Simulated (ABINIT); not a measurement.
# SnPt (P6_3/mmc) in ABINIT: equation of state

How stiff is SnPt in PBE, and what volume does it want? The cell is scaled to several volumes.

Everything below comes from runs of ABINIT 10.8.3 (patched build). Logs are shortened: lines on timing, memory, paths and dates and some standing lists are left out, and cuts for length are marked. The log counts tension as positive stress, the text compression.

**1. The structure**

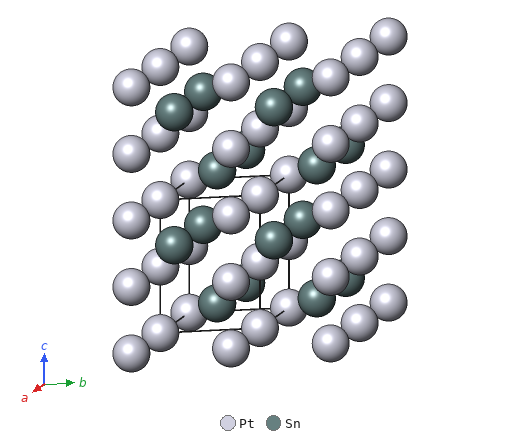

The structure, seen slightly off an axis (platinum light grey, tin teal).

**2. Equation of state, PBE**

run.abi

```
# Datasets: one volume each
ndtset 7
getwfk -1
scalecart1 3*0.9795861087
scalecart2 3*0.9864848297
scalecart3 3*0.9932883884
scalecart4 3*1.0000000000
scalecart5 3*1.0066227096
scalecart6 3*1.0131594038
scalecart7 3*1.0196128224

# Pseudopotentials
pp_dirpath "./"
pseudos "Pt.GGA_PBE-JTH.xml, Sn.GGA_PBE-JTH.xml"

# Structure
acell 4.1014 4.1014 5.4405 Angstrom
rprim
     1.0000000000     0.0000000000     0.0000000000
    -0.5000000000     0.8660254038     0.0000000000
     0.0000000000     0.0000000000     1.0000000000
ntypat 2
znucl 78 50
natom 4
typat 1 1 2 2
xred
     0.0000000000     0.0000000000     0.5000000000
     0.0000000000     0.0000000000     0.0000000000
     0.6666666667     0.3333333333     0.7500000000
     0.3333333333     0.6666666667     0.2500000000

# Plane-wave basis
ecut 22.0
pawecutdg 44.0
pawxcdev 0

# k points
kptopt 1
ngkpt 8 8 5
nshiftk 1
shiftk 0.0 0.0 0.0

# Exchange and correlation
ixc 11

# Bands and occupations
nband 29
occopt 3
tsmear 0.00183747

# SCF cycle
nstep 100
tolvrs 1.0e-9

# Output
iomode 3
prtwf 1
prtden 0
prteig 0
prtebands 0
enunit 2
```

Potentials or basis: JTH PAW PBE v2.0.

Launch:

```
abinit run.abi > log 2>&1
```

run.abo:

```text
.Version 10.8.3 of ABINIT
 DATASET    1 : space group P6_3/m m c (#194); Bravais hP (primitive hexag.)
================================================================================
 Values of the parameters that define the memory need for DATASET  1.
     intxc =       0    ionmov =       0      iscf =      17    lmnmax =      18
     lnmax =       6     mgfft =      45  mpssoang =       3    mqgrid =    3008
     natom =       4  nloc_mem =       2    nspden =       1   nspinor =       1
    nsppol =       1      nsym =      24    n1xccc =       1    ntypat =       2
    occopt =       3   xclevel =       2
       mpw =        2487          nfft =       58320          nkpt =          30
 PAW method is used; the additional fine FFT grid is defined by:
   mgfftf=        64    nfftf =    147456
================================================================================
================================================================================
[... 71 lines left out ...]
 DATASET    7 : space group P6_3/m m c (#194); Bravais hP (primitive hexag.)
================================================================================
 Values of the parameters that define the memory need for DATASET  7.
     intxc =       0    ionmov =       0      iscf =      17    lmnmax =      18
     lnmax =       6     mgfft =      48  mpssoang =       3    mqgrid =    3131
     natom =       4  nloc_mem =       2    nspden =       1   nspinor =       1
    nsppol =       1      nsym =      24    n1xccc =       1    ntypat =       2
    occopt =       3   xclevel =       2
       mpw =        2830          nfft =       62208          nkpt =          30
 PAW method is used; the additional fine FFT grid is defined by:
   mgfftf=        64    nfftf =    147456
================================================================================
================================================================================

--------------------------------------------------------------------------------
------------- Echo of variables that govern the present computation ------------
--------------------------------------------------------------------------------
 -outvars: echo values of preprocessed input variables --------
            acell      7.7505227328E+00  7.7505227328E+00  1.0281054988E+01 Bohr
              amu      1.95080000E+02  1.18710000E+02
             ecut      2.20000000E+01 Hartree
           enunit           2
           getwfk          -1
              ixc          11
           jdtset        1    2    3    4    5    6    7
         kptrlatt        8    0    0      0    8    0      0    0    5
          kptrlen1     5.03558932E+01
          kptrlen2     5.07105239E+01
          kptrlen3     5.10602627E+01
          kptrlen4     5.14052749E+01
          kptrlen5     5.17457171E+01
          kptrlen6     5.20817377E+01
          kptrlen7     5.24134775E+01
            natom           4
            nband          29
           ndtset           7
            ngfft1         36      36      45
            ngfft2         36      36      45
            ngfft3         36      36      45
            ngfft4         36      36      45
            ngfft5         36      36      45
            ngfft6         36      36      45
            ngfft7         36      36      48
          ngfftdg          48      48      64
             nkpt          30
            nstep         100
             nsym          24
           ntypat           2
           occopt           3
        pawecutdg      4.40000000E+01 Hartree
         pawxcdev           0
           prtden           0
        prtebands           0
           prteig           0
            rprim1     9.7958610870E-01  0.0000000000E+00  0.0000000000E+00
                      -4.8979305435E-01  8.4834645534E-01  0.0000000000E+00
                       0.0000000000E+00  0.0000000000E+00  9.7958610870E-01
            rprim2     9.8648482970E-01  0.0000000000E+00  0.0000000000E+00
                      -4.9324241485E-01  8.5432092298E-01  0.0000000000E+00
                       0.0000000000E+00  0.0000000000E+00  9.8648482970E-01
            rprim3     9.9328838840E-01  0.0000000000E+00  0.0000000000E+00
                      -4.9664419420E-01  8.6021297765E-01  0.0000000000E+00
                       0.0000000000E+00  0.0000000000E+00  9.9328838840E-01
            rprim4     1.0000000000E+00  0.0000000000E+00  0.0000000000E+00
                      -5.0000000000E-01  8.6602540380E-01  0.0000000000E+00
                       0.0000000000E+00  0.0000000000E+00  1.0000000000E+00
            rprim5     1.0066227096E+00  0.0000000000E+00  0.0000000000E+00
                      -5.0331135480E-01  8.7176083856E-01  0.0000000000E+00
                       0.0000000000E+00  0.0000000000E+00  1.0066227096E+00
            rprim6     1.0131594038E+00  0.0000000000E+00  0.0000000000E+00
                      -5.0657970190E-01  8.7742178179E-01  0.0000000000E+00
                       0.0000000000E+00  0.0000000000E+00  1.0131594038E+00
            rprim7     1.0196128224E+00  0.0000000000E+00  0.0000000000E+00
                      -5.0980641120E-01  8.8301060624E-01  0.0000000000E+00
                       0.0000000000E+00  0.0000000000E+00  1.0196128224E+00
          spgroup         194
           tolvrs      1.00000000E-09
           tsmear      1.83747000E-03 Hartree
            typat      1  1  2  2
           useylm           1
           xangst1     0.0000000000E+00  0.0000000000E+00  2.6647191122E+00
                       0.0000000000E+00  0.0000000000E+00  0.0000000000E+00
                       2.0088372331E+00  1.1598027173E+00  3.9970786683E+00
                       1.0627832339E-16  2.3196054346E+00  1.3323595561E+00
           xangst2     0.0000000000E+00  0.0000000000E+00  2.6834853580E+00
                       0.0000000000E+00  0.0000000000E+00 -1.4896336153E-16
                       2.0229844403E+00  1.1679706112E+00  4.0252280370E+00
                       2.4887588783E-16  2.3359412223E+00  1.3417426790E+00
           xangst3     0.0000000000E+00  0.0000000000E+00  2.7019927385E+00
                       0.0000000000E+00  0.0000000000E+00  2.9998145507E-16
                       2.0369364981E+00  1.1760258355E+00  4.0529891078E+00
                       2.0665188397E-17  2.3520516710E+00  1.3509963693E+00
           xangst4     0.0000000000E+00  0.0000000000E+00  2.7202500000E+00
                       0.0000000000E+00  0.0000000000E+00  0.0000000000E+00
                       2.0507000000E+00  1.1839721970E+00  4.0803750000E+00
                       3.2310712392E-16  2.3679443941E+00  1.3601250000E+00
           xangst5     0.0000000000E+00  0.0000000000E+00  2.7382654258E+00
                       0.0000000000E+00  0.0000000000E+00 -1.5200426616E-16
                       2.0642811906E+00  1.1918133011E+00  4.1073981387E+00
                       1.6442877766E-16  2.3836266022E+00  1.3691327129E+00
           xangst6     0.0000000000E+00  0.0000000000E+00  2.7560468682E+00
                       0.0000000000E+00  0.0000000000E+00  0.0000000000E+00
[... 16 lines left out ...]
                       3.8492521173E+00  2.2223667461E+00  7.6590394051E+00
                       3.9051546411E-17  4.4447334922E+00  2.5530131350E+00
            xcart4     0.0000000000E+00  0.0000000000E+00  5.1405274940E+00
                       0.0000000000E+00  0.0000000000E+00  0.0000000000E+00
                       3.8752613664E+00  2.2373831931E+00  7.7107912410E+00
                       6.1058397354E-16  4.4747663862E+00  2.5702637470E+00
            xcart5     0.0000000000E+00  0.0000000000E+00  5.1745717148E+00
                       0.0000000000E+00  0.0000000000E+00 -2.8724643302E-16
                       3.9009260971E+00  2.2522007323E+00  7.7618575722E+00
                       3.1072535699E-16  4.5044014645E+00  2.5872858574E+00
            xcart6     0.0000000000E+00  0.0000000000E+00  5.2081737710E+00
                       0.0000000000E+00  0.0000000000E+00  0.0000000000E+00
                       3.9262574956E+00  2.2668258220E+00  7.8122606566E+00
                       1.9103146145E-17  4.5336516440E+00  2.6040868855E+00
            xcart7     0.0000000000E+00  0.0000000000E+00  5.2413477468E+00
                       0.0000000000E+00  0.0000000000E+00  0.0000000000E+00
                       3.9512661793E+00  2.2812645923E+00  7.8620216202E+00
                       1.2624595616E-17  4.5625291846E+00  2.6206738734E+00
             xred      0.0000000000E+00  0.0000000000E+00  5.0000000000E-01
                       0.0000000000E+00  0.0000000000E+00  0.0000000000E+00
                       6.6666666667E-01  3.3333333333E-01  7.5000000000E-01
                       3.3333333333E-01  6.6666666667E-01  2.5000000000E-01
            znucl       78.00000   50.00000

================================================================================

 chkinp: Checking input parameters for consistency, jdtset=   1.

 chkinp: Checking input parameters for consistency, jdtset=   2.

 chkinp: Checking input parameters for consistency, jdtset=   3.

 chkinp: Checking input parameters for consistency, jdtset=   4.
[... 48 lines left out ...]
- pspini: atom type   2  psp file is ./Sn.GGA_PBE-JTH.xml
 Pseudopotential format is: paw10
 basis_size (lnmax)=  6 (lmn_size= 18), orbitals=   0   0   1   1   2   2
 Spheres core radius: rc_sph= 2.51086398
 Shapefunction is BESSEL type: shapef(r,l)=aa(1,l)*jl(q(1,l)*r)+aa(2,l)*jl(q(2,l)*r)
 Radius for shape functions =  1.40702157
 Compensation charge density is not taken into account in XC energy/potential

   5.53094400E+03                                ecore*ucvol(ha*bohr**3)
--------------------------------------------------------------------------------

================================================================================

--- !BeginCycle
iteration_state: {dtset: 1, }
solver: {iscf: 17, nstep: 100, nline: 4, wfoptalg: 10, }
tolerances: {tolvrs: 1.00E-09, }
...

     iter   Etot(hartree)      deltaE(h)  residm     nres2
 ETOT  1  -193.10090584481    -1.931E+02 2.309E-01 2.570E+01
 ETOT  2  -193.61172502510    -5.108E-01 4.506E-02 1.325E+01
 ETOT  3  -193.53285124764     7.887E-02 8.601E-03 1.724E+00
 ETOT  4  -193.53845311465    -5.602E-03 6.987E-03 3.553E-01
 ETOT  5  -193.53924497263    -7.919E-04 2.780E-03 6.316E-02
 ETOT  6  -193.53931010519    -6.513E-05 3.838E-03 1.154E-03
 ETOT  7  -193.53945980772    -1.497E-04 3.744E-03 2.543E-03
 ETOT  8  -193.53949589635    -3.609E-05 5.805E-03 4.249E-03
 ETOT  9  -193.53948322844     1.267E-05 3.998E-03 3.645E-04
 ETOT 10  -193.53948496804    -1.740E-06 4.532E-03 2.176E-04
 ETOT 11  -193.53948456534     4.027E-07 2.373E-03 4.902E-05
[... 1561 lines left out ...]
 Cartesian components of stress tensor (hartree/bohr^3)
  sigma(1 1)=  2.11738188E-05  sigma(3 2)=  0.00000000E+00
  sigma(2 2)=  2.11738181E-05  sigma(3 1)=  0.00000000E+00
  sigma(3 3)=  5.75970851E-05  sigma(2 1)=  0.00000000E+00

-Cartesian components of stress tensor (GPa)         [Pressure= -9.8016E-01 GPa]
- sigma(1 1)=  6.22955255E-01  sigma(3 2)=  0.00000000E+00
- sigma(2 2)=  6.22955237E-01  sigma(3 1)=  0.00000000E+00
- sigma(3 3)=  1.69456475E+00  sigma(2 1)=  0.00000000E+00

== END DATASET(S) ==============================================================
================================================================================

 -outvars: echo values of variables after computation  --------
            acell      7.7505227328E+00  7.7505227328E+00  1.0281054988E+01 Bohr
           etotal1    -1.9353948461E+02
           etotal2    -1.9354580469E+02
           etotal3    -1.9355056543E+02
           etotal4    -1.9355393996E+02
           etotal5    -1.9355608347E+02
           etotal6    -1.9355714161E+02
           etotal7    -1.9355724015E+02
            fcart1     7.0930907925E-29  4.0951978783E-29 -0.0000000000E+00
                       7.0930907925E-29  4.0951978783E-29 -0.0000000000E+00
                      -7.8023998717E-28 -1.1057034272E-27 -0.0000000000E+00
                       6.3837817132E-28  1.0237994696E-27 -0.0000000000E+00
            fcart2     7.0434871362E-29  4.0665591940E-29 -0.0000000000E+00
                       7.0434871362E-29  4.0665591940E-29 -0.0000000000E+00
                       3.5217435681E-28  2.0332795970E-28 -0.0000000000E+00
                      -4.9304409953E-28 -2.8465914358E-28 -0.0000000000E+00
            fcart3    -6.9952425591E-29 -4.0387051745E-29 -0.0000000000E+00
                      -6.9952425591E-29 -4.0387051745E-29 -0.0000000000E+00
                       2.0985727677E-28 -2.0193525872E-28 -0.0000000000E+00
                      -6.9952425591E-29  2.8270936221E-28 -0.0000000000E+00
            fcart4    -0.0000000000E+00 -0.0000000000E+00 -0.0000000000E+00
                      -0.0000000000E+00 -0.0000000000E+00 -0.0000000000E+00
                       5.5586345664E-28  6.4185583264E-28 -0.0000000000E+00
[... 58 lines left out ...]
                       2.0369364981E+00  1.1760258355E+00  4.0529891078E+00
                       2.0665188397E-17  2.3520516710E+00  1.3509963693E+00
           xangst4     0.0000000000E+00  0.0000000000E+00  2.7202500000E+00
                       0.0000000000E+00  0.0000000000E+00  0.0000000000E+00
                       2.0507000000E+00  1.1839721970E+00  4.0803750000E+00
                       3.2310712392E-16  2.3679443941E+00  1.3601250000E+00
           xangst5     0.0000000000E+00  0.0000000000E+00  2.7382654258E+00
                       0.0000000000E+00  0.0000000000E+00 -1.5200426616E-16
                       2.0642811906E+00  1.1918133011E+00  4.1073981387E+00
                       1.6442877766E-16  2.3836266022E+00  1.3691327129E+00
           xangst6     0.0000000000E+00  0.0000000000E+00  2.7560468682E+00
                       0.0000000000E+00  0.0000000000E+00  0.0000000000E+00
                       2.0776859894E+00  1.1995525653E+00  4.1340703023E+00
                       1.0108949589E-17  2.3991051306E+00  1.3780234341E+00
           xangst7     0.0000000000E+00  0.0000000000E+00  2.7736017801E+00
                       0.0000000000E+00  0.0000000000E+00  0.0000000000E+00
                       2.0909200149E+00  1.2071932335E+00  4.1604026702E+00
                       6.6806482924E-18  2.4143864670E+00  1.3868008901E+00
             xred      0.0000000000E+00  0.0000000000E+00  5.0000000000E-01
                       0.0000000000E+00  0.0000000000E+00  0.0000000000E+00
                       6.6666666667E-01  3.3333333333E-01  7.5000000000E-01
                       3.3333333333E-01  6.6666666667E-01  2.5000000000E-01
 Calculation completed.
```

Run time: 12 min. Hardware: 1 thread of Arm Neoverse V2, shared host; peak memory 0.23 GiB.

What came out:

```
Equilibrium volume                        : 20.85 Å³/atom
Bulk modulus at fixed shape and positions : 129 GPa
Pressure derivative of the bulk modulus   : 5.4
```

Energy against volume, from the lowest point:
```csv
volume (Å³/atom),energy (meV/atom)
18.625,120.79
19.022,77.79
19.418,45.41
19.814,22.45
20.210,7.87
20.607,0.67
21.003,0.00
```

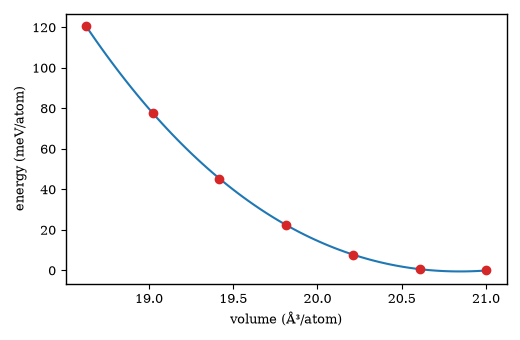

Energy against volume with the fitted curve.

Caveat: pressures at fixed basis lie under the slope of the energies; the cell was scaled at fixed shape and fractional positions, which overstates the stiffness of a crystal with free parameters, most of all of layers and chains.
